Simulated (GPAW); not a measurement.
# TiSi (Amm2) in GPAW: convergence with density grid spacing (A)

Aim: find how far density grid spacing (A) must go before the results for TiSi settle, at LDA. This setting moves, with any that are tied to it; all else stays.

Program: GPAW 26.7.0. These are calculated values, not measurements. Logs are shortened: lines on timing, memory, paths and dates and some standing lists are left out, and cuts for length are marked. The log counts tension as positive stress, the text compression.

## (1) The crystal as given

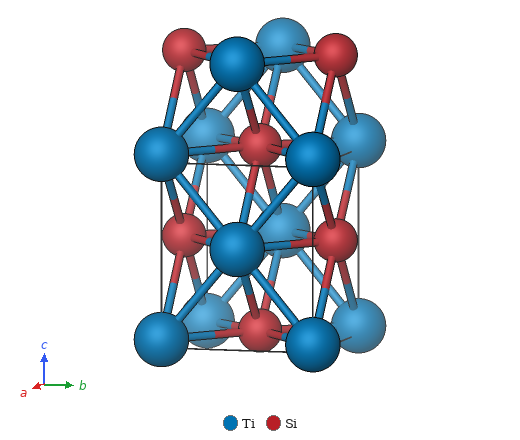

The structure, seen slightly off an axis (titanium blue, silicon red).

The cell comes from a database or a generator and needn't be the stable form of this composition.

## (2) With density grid spacing (A) 0.24

run.py reads:

```python
from ase.dft.bandgap import bandgap
from ase.io import read, write
from ase.units import GPa
from gpaw import GPAW, PW

atoms = read('TiSi.xyz')

calc = GPAW(mode=PW(600),
            h=0.24,
            xc='LDA',
            kpts={'size': (5, 7, 7), 'gamma': True},
            occupations={'name': 'fermi-dirac', 'width': 0.05},
            nbands=18,
            convergence={'density': 1e-05, 'energy': 1e-05},
            maxiter=100,
            txt='gpaw.txt')
atoms.calc = calc
energy = atoms.get_potential_energy()
forces = atoms.get_forces()
stress = atoms.get_stress()
calc.write('gs.gpw')
write('result.traj', atoms)
print(f'Energy: {energy:.6f} eV')
print('Forces (eV/A):')
print(forces.round(4))
print('Stress (GPa):', (stress / GPa).round(3))
print('Fermi level:', round(calc.get_fermi_level(), 4), 'eV')
print(f'Gap: {bandgap(calc)[0]:.4f} eV, direct: {bandgap(calc, direct=True)[0]:.4f} eV')
```

TiSi.xyz reads:

```xyz
2
Lattice="3.7989490000 0.0000000000 0.0000000000 0.0000000000 1.8066970000 2.1394810000 0.0000000000 -1.8066970000 2.1394810000" Properties=species:S:1:pos:R:3 pbc="T T T"
Ti     0.0000000000      0.0000000000      0.1918515402
Si     1.8994745000      0.0000000000      2.3819441028
```

Potentials or basis: the program's PAW data sets (release 1.2.1) made for this functional, pw.

Run with:

```
> OMP_NUM_THREADS=1 python run.py
```

Wall time 8 s (1 thread of Arm Neoverse V2, shared host); peak memory 0.15 GiB.

What came out:

```yaml
Free_energy: -14.6049 eV
Pressure: -8.2 GPa
Largest_force: 0.039 eV/Å
Band_gap_on_the_k_mesh: none (metal or under the smearing width)
```

## (3) With density grid spacing (A) 0.2

Changes to run.py since step 2:

```diff
@@ -8,3 +8,3 @@
 calc = GPAW(mode=PW(600),
-            h=0.24,
+            h=0.2,
             xc='LDA',
```

TiSi.xyz is that of step 2.

Potentials or basis: the program's PAW data sets (release 1.2.1) made for this functional, pw.

Run with:

```
> OMP_NUM_THREADS=1 python run.py
```

It took 9.3 s on 1 thread of Arm Neoverse V2, shared host; peak memory 0.15 GiB.

What came out:

| Quantity | Value |
| --- | --- |
| Free energy | -14.6082 eV |
| Pressure | -8.0 GPa |
| Largest force | 0.038 eV/Å |
| Band gap on the k mesh | none (metal or under the smearing width) |

## (4) With density grid spacing (A) 0.17

Changes to run.py since step 3:

```diff
@@ -8,3 +8,3 @@
 calc = GPAW(mode=PW(600),
-            h=0.2,
+            h=0.17,
             xc='LDA',
```

TiSi.xyz is that of step 3.

Run with:

```
> OMP_NUM_THREADS=1 python run.py
```

Run time: 14 s. Hardware: 1 thread of Arm Neoverse V2, shared host; peak memory 0.15 GiB.

Results:

| Quantity | Value |
| --- | --- |
| Free energy | -14.6082 eV |
| Pressure | -8.0 GPa |
| Largest force | 0.038 eV/Å |
| Band gap on the k mesh | none (metal or under the smearing width) |

## (5) With density grid spacing (A) 0.15

Changes to run.py since step 4:

```diff
@@ -8,3 +8,3 @@
 calc = GPAW(mode=PW(600),
-            h=0.17,
+            h=0.15,
             xc='LDA',
```

TiSi.xyz is that of step 4.

Run with:

```
> OMP_NUM_THREADS=1 python run.py
```

Run time: 15 s. Hardware: 1 thread of Arm Neoverse V2, shared host; peak memory 0.16 GiB.

It converged, with:

```yaml
Free_energy: -14.6082 eV
Pressure: -8.0 GPa
Largest_force: 0.038 eV/Å
Band_gap_on_the_k_mesh: none (metal or under the smearing width)
```

## (6) With density grid spacing (A) 0.13

Changes to run.py since step 5:

```diff
@@ -8,3 +8,3 @@
 calc = GPAW(mode=PW(600),
-            h=0.15,
+            h=0.13,
             xc='LDA',
```

TiSi.xyz is that of step 5.

Potentials or basis: the program's PAW data sets (release 1.2.1) made for this functional, pw.

Run with:

```
> OMP_NUM_THREADS=1 python run.py
```

It took 24 s on 1 thread of Arm Neoverse V2, shared host; peak memory 0.17 GiB.

It converged, with:

```yaml
Free_energy: -14.6082 eV
Pressure: -8.0 GPa
Largest_force: 0.038 eV/Å
Band_gap_on_the_k_mesh: none (metal or under the smearing width)
```

## (7) With density grid spacing (A) 0.11

Changes to run.py since step 6:

```diff
@@ -8,3 +8,3 @@
 calc = GPAW(mode=PW(600),
-            h=0.13,
+            h=0.11,
             xc='LDA',
```

TiSi.xyz is that of step 6.

Run with:

```
> OMP_NUM_THREADS=1 python run.py
```

Run time: 34 s. Hardware: 1 thread of Arm Neoverse V2, shared host; peak memory 0.19 GiB.

It converged, with:

```
Free energy            : -14.6082 eV
Pressure               : -8.0 GPa
Largest force          : 0.038 eV/Å
Band gap on the k mesh : none (metal or under the smearing width)
```

## (8) With density grid spacing (A) 0.09

Changes to run.py since step 7:

```diff
@@ -8,3 +8,3 @@
 calc = GPAW(mode=PW(600),
-            h=0.11,
+            h=0.09,
             xc='LDA',
```

TiSi.xyz is that of step 7.

Potentials or basis: the program's PAW data sets (release 1.2.1) made for this functional, pw.

Run with:

```
> OMP_NUM_THREADS=1 python run.py
```

gpaw.txt:

```text
__  _  _
 | _ |_)|_||  |
 |__||  | ||/\| - 26.7.0

Input parameters:
  mode=PW(ecut=600.0),
  convergence={'density': 1e-05, 'energy': 1e-05},
  h=0.09,
  kpts=MonkhorstPack(size=(5, 7, 7), gamma=True),
  maxiter=100,
  nbands=18,
  occupations=Occupations(name='fermi-dirac', width=0.05),
  xc=XC(name='LDA')

Diagonalizing LCAO Hamiltonian
Converting LCAO to pw mode

           Si

       Ti

Atoms  # Å, Bohr magnetons
|   | symbol |        x |        y |        z |    initial magnetic moments |
|---|--------|----------|----------|----------|-----------------------------|
| 0 |     Ti | 0.000000 | 0.000000 | 0.191852 | ( 0.0000,  0.0000,  0.0000) |
| 1 |     Si | 1.899474 | 0.000000 | 2.381944 | ( 0.0000,  0.0000,  0.0000) |

Unit cell  # Å
| periodic |        x |         y |        z |  lengths |    angles |
|----------|----------|-----------|----------|----------|-----------|
|      yes | 3.798949 |  0.000000 | 0.000000 | 3.798949 | 80.359223 |
|      yes | 0.000000 |  1.806697 | 2.139481 | 2.800274 | 90.000000 |
|      yes | 0.000000 | -1.806697 | 2.139481 | 2.800274 | 90.000000 |

Number of symmetries: 4
Symmetry operations  # r_c * U_cc + t_c -> r_c
|   | kind |            matrix            |
|---|------|------------------------------|
| 0 |  E   |  1, 0, 0,  0, 1, 0,  0, 0, 1 |
| 1 |  σ   |  1, 0, 0,  0, 0, 1,  0, 1, 0 |
| 2 |  σ   | -1, 0, 0,  0, 1, 0,  0, 0, 1 |
| 3 |  C2  | -1, 0, 0,  0, 0, 1,  0, 1, 0 |

BZ-sampling:
  Number of BZ points: 245
  Number of IBZ points: 48

  Monkhorst-Pack size: [5, 7, 7]
  Monkhorst-Pack shift: [0, 0, 0]

K-points  # in reciprocal-cell coordinates
|     |                                coordinates |     weight |
|-----|--------------------------------------------|------------|
|   0 | (  0.00000000,   0.00000000,   0.00000000) | 0.00408163 |
|   1 | (  0.00000000,   0.14285714,  -0.14285714) | 0.00816327 |
|   2 | (  0.00000000,   0.14285714,   0.00000000) | 0.01632653 |
|   3 | (  0.00000000,   0.14285714,   0.14285714) | 0.00816327 |
|   4 | (  0.00000000,   0.28571429,  -0.28571429) | 0.00816327 |
|   5 | (  0.00000000,   0.28571429,  -0.14285714) | 0.01632653 |
|   6 | (  0.00000000,   0.28571429,   0.00000000) | 0.01632653 |
|   7 | (  0.00000000,   0.28571429,   0.14285714) | 0.01632653 |
|   8 | (  0.00000000,   0.28571429,   0.28571429) | 0.00816327 |
|   9 | (  0.00000000,   0.42857143,  -0.42857143) | 0.00816327 |
| ... |                                            |            |
|  47 | (  0.40000000,   0.42857143,   0.42857143) | 0.01632653 |

Plane wave coefficients: 1005
Cutoff: 600.0 eV

Spin-components: 1 (collinear spins)
Bands:           18
Projectors:      11
Spin-degeneracy: 2
Datatype:        complex128

Parallelization:
  kpt:    1
  domain: 1
  band:   1

Density:
  Valence electrons: 16.0
  Components: 1
  Grid points: [45 32 32]
  Charge: 0.0  # |e|

Potential:
  Grid points: [45 32 32]

species:
  Ti:
    name:    Titanium
    Z:       22.0
    valence: 12
    core:    10
    charge:  0.0  # [|e|]
    compensation charges:
      type: gauss
      rc: 0.38  # [Å]
      lmax: 2
    cutoffs:
      filter: 2.23  # [Å]
      core: 1.02  # [Å]
    projectors
    | kind |    occ | energy [eV] | rcut [Å] |
    |------|--------|-------------|----------|
    |   3s |  2.000 |     -62.257 |    1.270 |
    |   4s |  2.000 |      -4.593 |    1.270 |
    |   3p |  6.000 |     -38.791 |    1.058 |
    |   4p |  0.000 |      -1.536 |    1.058 |
    |   3d |  2.000 |      -4.463 |    1.058 |
    |    d |        |      22.748 |    1.058 |

    Using partial waves for Ti as LCAO basis

  Si:
    name:    Silicon
    Z:       14.0
    valence: 4
    core:    10
    charge:  0.0  # [|e|]
    compensation charges:
      type: gauss
      rc: 0.33  # [Å]
      lmax: 2
    cutoffs:
      filter: 1.86  # [Å]
      core: 2.06  # [Å]
    projectors
    | kind |    occ | energy [eV] | rcut [Å] |
    |------|--------|-------------|----------|
    |   3s |  2.000 |     -10.878 |    1.058 |
    |   3p |  2.000 |      -4.162 |    1.058 |
    |    s |        |      16.334 |    1.058 |
    |    p |        |      23.049 |    1.058 |
    |    d |        |       0.000 |    1.058 |

    Using partial waves for Si as LCAO basis

Reference energy: -31032.662242  # eV

eigensolver:
  PPCG
  Converge bands: occupied
  niter=2

density mixing:
  MSR1-Mixer
  Pratt-step length: 0.05
  Maximum mixing coefficient: 0.75
  Old densities: 10
  SVD Regularization: 0.005
  Good broyden scale: 1.0
  Trust region scale: 1.0
  Backstep threshold: 4.0
  History deletion threshold: 6.0
  Fourier metric: weight=20.0, sigma=0.015

occupation numbers:
  Fermi-Dirac:
    width: 0.0500  # eV

poisson solver:
  ecut: 4800.0  # eV

xc functional:
  name: None

convergence criteria:
- Maximum integral of absolute [dens]ity change: 1e-05 electrons / valence electron
- Maximum [total energy] change in last 3 cyles: 1e-05 eV / valence electron
- Maximum integral of absolute [eigenst]ate change: 4e-08 eV^2 / valence electron
maximum number of iterations: 100

SCF iterations
|iter     | |      energy | eigst |  dens |
|---------|-|-------------|-------|-------|
|iter:   1| |  -14.744656 | +0.23 |       |
|iter:   2| |  -14.715623 | -2.72 | -1.25 |
|iter:   3| |  -14.602818 | -1.96 | -1.29 |
|iter:   4| |  -14.605441 | -2.99 | -1.82 |
|iter:   5| |  -14.604365 | -3.53 | -2.22 |
|iter:   6| |  -14.604358 | -4.28 | -2.44 |
|iter:   7| |  -14.604361c| -6.51 | -3.65 |
|iter:   8| |  -14.604362c| -7.75c| -4.08 |
|iter:   9| |  -14.604362c| -8.14c| -4.96 |
|iter:  10| |  -14.604362c| -8.98c| -5.85c|

Converged in 10 steps
Energy contributions relative to reference atoms: (reference = -31032.662242)

Energy contributions:
  Kinetic:          10.659587
  Coulomb:          -8.496870
  Zero:             -0.057059
  External:          0.000000
  Xc:              -16.706216
  Entropy:          -0.007608
  Spinorbit:         0.000000
  ----------------------------
  Free energy:     -14.608166
  Extrapolated:    -14.604362

dipole moment: (-12.106547, 0.000000, -10.998565)  # |e|*Ang

Fermi level: 9.540
Eigenvalues  # (at kpt = [0.000, 0.000, 0.000])
| band index |      eig [eV] | occ [0-2] |
|------------|---------------|-----------|
|          0 |       -46.552 |     2.000 |
|          1 |       -23.286 |     2.000 |
|          2 |       -22.867 |     2.000 |
|          3 |       -22.777 |     2.000 |
|          4 |        -2.081 |     2.000 |
|          5 |         7.181 |     2.000 |
[... 8 lines left out ...]
|         14 |        18.099 |     0.000 |
|         15 |        21.902 |     0.000 |
|        ... |               |           |
|         17 |        26.652 |     0.000 |

No gap
No difference between direct/indirect transitions

Forces  # eV/Ang
|       x |       y |        z |
|---------|---------|----------|
| 0.00000 | 0.00000 |  0.03829 |  # Ti   0
| 0.00000 | 0.00000 | -0.03826 |  # Si   1

Stress tensor  # eV/Ang^3
|        x |        y |        z |
|----------|----------|----------|
| 0.045698 | 0.000000 | 0.000000 |
| 0.000000 | 0.039007 | 0.000000 |
| 0.000000 | 0.000000 | 0.064739 |

# Writing to gs.gpw (mode='')
```

It took 53 s on 1 thread of Arm Neoverse V2, shared host; peak memory 0.24 GiB.

What came out:

- Free energy: -14.6082 eV
- Pressure: -8.0 GPa
- Largest force: 0.038 eV/Å
- Band gap on the k mesh: none (metal or under the smearing width)

## (9) Summary

```tsv
density grid spacing (A)	energy less the tightest run, at zero smearing (meV/atom)	pressure (GPa)	SCF cycles	CPU time (s)	peak memory (GiB)
0.24	1.66	-8.21	10	8	0.15
0.2	0.00	-7.98	10	9.3	0.15
0.17	0.00	-7.98	10	14	0.15
0.15	0.00	-7.98	10	15	0.16
0.13	0.00	-7.98	10	24	0.17
0.11	0.00	-7.98	10	34	0.19
0.09	0.00	-7.98	10	53	0.24
```

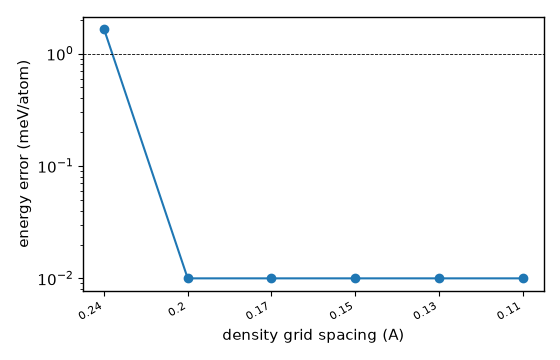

Size of the energy error against the tightest run, which is left out; errors under 0.01 meV/atom are drawn at 0.01, and the dashed line marks 1 meV/atom.

Against the tightest run, the energy stays within 1 meV/atom from 0.2 on; the pressure stays within 0.1 GPa from 0.2 on. The tightest run that finished is the yardstick and may itself not be fully converged.
